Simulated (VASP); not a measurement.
# A series of single points on ScAs

System: ScAs (Fm-3m, 2 atoms in the cell).
Method: Kohn-Sham DFT of a periodic cell, PBE, VASP PAW PBE potentials, recommended, no spin polarisation (VASP 6.6.1).

The 7 runs differ only in the geometry, by an even scaling of the cell at fixed fractional positions. The structure derives from an entry of the Crystallography Open Database.

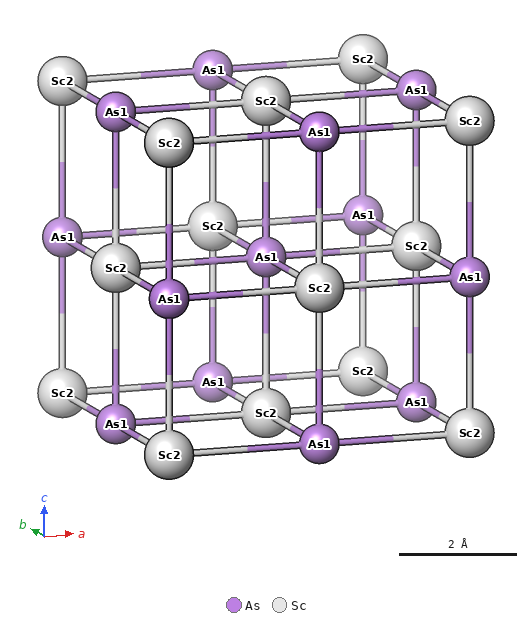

Figure 1. The structure of run 4 (ball-and-stick view of the cell 4 times as large as that of the calculation, set on its symmetry axes, seen slightly off an axis; atoms are numbered from 1 in the order of the input).

### INCAR of run 4
```
  ALGO = Normal
  EDIFF = 1E-7
  ENCUT = 520
  GGA = PE
  ISIF = 2
  ISMEAR = -1
  LASPH = True
  LCHARG = True
  LELF = True
  LREAL = False
  LVHAR = True
  LWAVE = False
  NBANDS = 15
  NELM = 60
  PREC = Accurate
  SIGMA = 0.05
```

### KPOINTS of run 4
```
k-points
0
Gamma
  8 8 8
```

### POSCAR of run 4
```
ScAs
1.0
    0.0000000000      2.7320000000      2.7320000000
    2.7320000000      0.0000000000      2.7320000000
    2.7320000000      2.7320000000      0.0000000000
As Sc
1 1
Direct
    0.5000000000      0.5000000000      0.5000000000
    0.0000000000      0.0000000000      0.0000000000
```

Command:
```bash
cat potpaw_PBE.64/As/POTCAR potpaw_PBE.64/Sc_sv/POTCAR > POTCAR
mpirun -np 1 vasp_std > vasp.out
```

Run 5 has the same physical settings and fractional positions; its lattice vectors (Å) are:
```
   0.000000    2.750093    2.750093
   2.750093    0.000000    2.750093
   2.750093    2.750093    0.000000
```

### Results, with one run withheld

| run | volume per atom (Å³) | free energy per atom, from the lowest run given (meV) | pressure (GPa) |
| --- | --- | --- | --- |
| 1 | 19.168 | 32.79 | 7.56 |
| 2 | 19.576 | 16.42 | 5.25 |
| 3 | 19.983 | 5.67 | 3.16 |
| 4 | 20.391 | 0.00 | 1.26 |
| 5 | 20.799 | ? | ? |
| 6 | 21.207 | 2.09 | −2.03 |
| 7 | 21.615 | 9.03 | −3.46 |

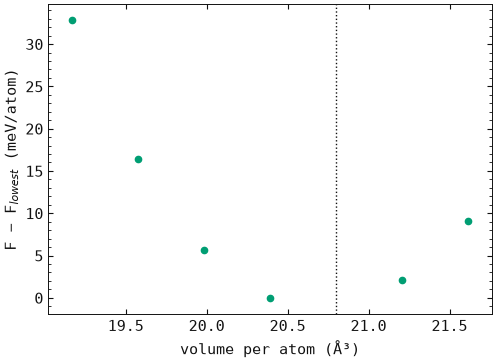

Figure 2. Free energy per atom of the runs given; the dotted line marks run 5.

Fit the runs given and predict run 5.

A cubic polynomial in V^(−2/3) (the Birch–Murnaghan form), fitted to the 6 runs given, misses them by at most 0.01 meV per atom. With x = V^(−2/3) − 0.13441 Å⁻², it reads F = 0.92182 + 2446.6 x + 7.0539e+05 x² − 1.9262e+05 x³ (meV per atom). At run 5 it gives −1.05 meV per atom, and the run itself gives −1.05. The slope of the fit gives a pressure −dF/dV of −0.44 GPa there, and the run prints −0.47 GPa. The fit has its minimum at 20.692 Å³ per atom, where V d²F/dV² gives 85.6 GPa: the bulk modulus at this level, since symmetry fixes the shape and the positions.

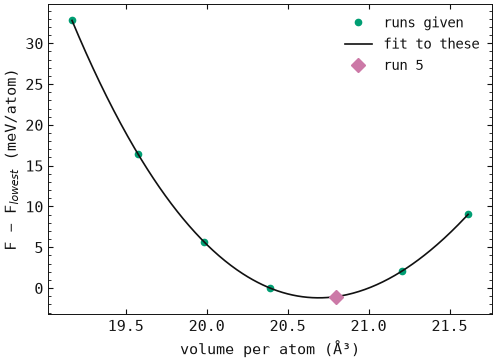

Figure 3. The fit and the withheld run.

### OSZICAR and lines of OUTCAR (run 5)
```
N       E                     dE             d eps       ncg     rms          rms(c)
DAV:   1     0.106542945515E+03    0.10654E+03   -0.70515E+03   878   0.104E+03
DAV:   2    -0.102341474697E+02   -0.11678E+03   -0.11224E+03   870   0.309E+02
DAV:   3    -0.154496182569E+02   -0.52155E+01   -0.50115E+01  1259   0.642E+01
DAV:   4    -0.156041404725E+02   -0.15452E+00   -0.15437E+00  1028   0.103E+01
DAV:   5    -0.156083348334E+02   -0.41944E-02   -0.41941E-02  1234   0.176E+00    0.803E+00
DAV:   6    -0.136907484532E+02    0.19176E+01   -0.28304E+00  1336   0.239E+01    0.227E+00
DAV:   7    -0.136757141051E+02    0.15034E-01   -0.18990E-01  1287   0.323E+00    0.143E+00
DAV:   8    -0.136734105189E+02    0.23036E-02   -0.46079E-02  1254   0.258E+00    0.505E-01
DAV:   9    -0.136685349196E+02    0.48756E-02   -0.83583E-03  1338   0.154E+00    0.207E-01
DAV:  10    -0.136687608343E+02   -0.22591E-03   -0.61807E-04  1310   0.400E-01    0.124E-01
DAV:  11    -0.136685373676E+02    0.22347E-03   -0.35424E-04  1317   0.299E-01    0.309E-02
DAV:  12    -0.136685358206E+02    0.15470E-05   -0.24339E-05  1325   0.465E-02    0.137E-02
DAV:  13    -0.136685360802E+02   -0.25954E-06   -0.11278E-06  1365   0.128E-02    0.263E-03
DAV:  14    -0.136685361662E+02   -0.86075E-07   -0.98912E-08   761   0.350E-03
   1 F= -.13668536E+02 E0= -.13667284E+02  d E =-.250404E-02
[... from OUTCAR:]
  free energy    TOTEN  =       -13.66853617 eV
  energy without entropy =      -13.66603213  energy(sigma->0) =      -13.66728415
 E-fermi :   4.7462     XC(G=0): -10.3094     alpha+bet :-11.5520
  free  energy   TOTEN  =       -13.6685361662 eV
  energy  without entropy=      -13.6660321295  energy(sigma->0) =      -13.66728415
```

Wall-clock times with 2 atoms in the input: PBE single point, 17 s; PBE equation of state (6 runs), 17 to 28 s each. They ran on one MPI rank of Intel Xeon Platinum 8488C (Sapphire Rapids). The times give a sense of scale, and aren't a controlled comparison. The hosts were shared with other jobs, which can slow a run.
